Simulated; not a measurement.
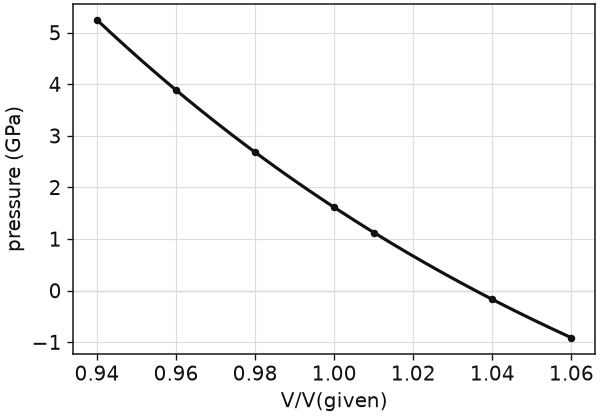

The plot gives the computed pressure against V/V(given).

Method: periodic Kohn-Sham DFT of a crystal at fixed atoms, scaled to the stated factor times the given cell; pressure positive in compression, energy less spherical unpolarised free atoms. Level: PBE.

For which of these solids was it computed?
A. Li, Fm-3m (No. 225), 21.4 Å³/atom
B. KCl, Fm-3m (No. 225), 31.4 Å³/atom
C. AgCl, Fm-3m (No. 225), 21.3 Å³/atom

C, AgCl: pressure from −0.914 GPa to 5.245 GPa. The others give: KCl, pressure from −0.389 GPa to 1.934 GPa; Li, pressure from −1.277 GPa to 0.119 GPa.

Time and hardware: 29 timed runs behind this needed 0.96 to 34 s of wall time each (median 2.2 s), on one thread of various Arm Neoverse and Intel Xeon processors. The hosts were shared, and the program was a development build.
